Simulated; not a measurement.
System: YCo3B2.

Space group P6/mmm; the calculation finds a residual pressure of about −4 GPa at this fixed cell; spin-polarised.

```xyz
6
Lattice="5.0330 0.0000 0.0000 -2.5165 4.3587 0.0000 0.0000 0.0000 3.0380" Properties=species:S:1:pos:R:3 pbc="T T T"
Y     0.0000    0.0000    0.0000
Co    2.5165    0.0000    1.5190
Co    1.2583    2.1794    1.5190
Co   -1.2583    2.1794    1.5190
B     0.0000    2.9058    0.0000
B     2.5165    1.4529    0.0000
```

Method: DFT PBE, scalar-relativistic, plane waves, PAW.

What makes up the frontier states of this crystal?

Answer. The calculation finds no gap at the Fermi level. The states at the Fermi level: Co 3d (70 %), B 2p (15 %) and Y 4d (10 %) by Löwdin projection on a minimal orbital set; in space Co about 80 %, B about 10 % and Y little.

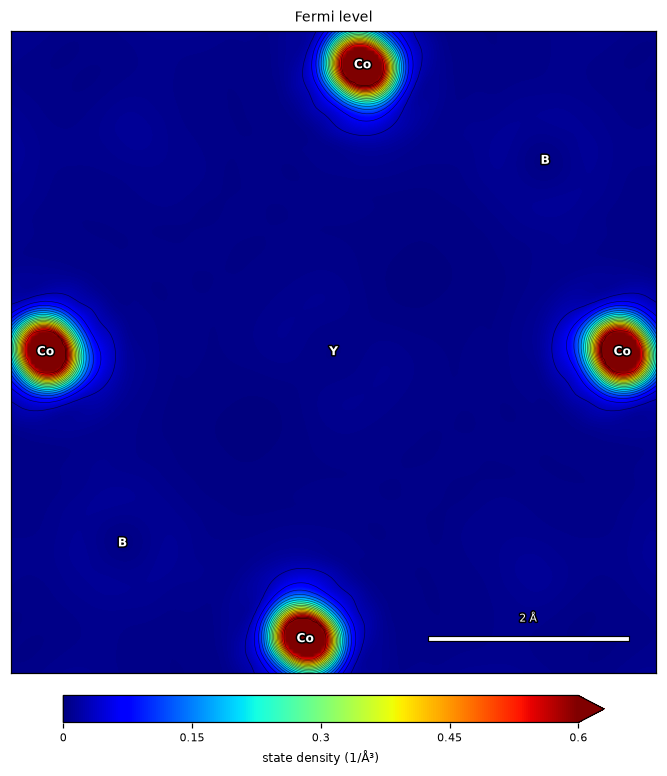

Computed densities of these states (window −0.25 to +0.25 eV about the Fermi level) on the (111) plane of the conventional cell.

In a PAW calculation such maps are meaningful between the atoms, not at the nuclei.

Time and hardware: of two timed runs behind this (inputs of 6 atoms), the shorter took 47 s of wall time and the longer 61 s, on 2 threads of Arm Neoverse V1. The hosts were shared with other jobs. The program was a development build.
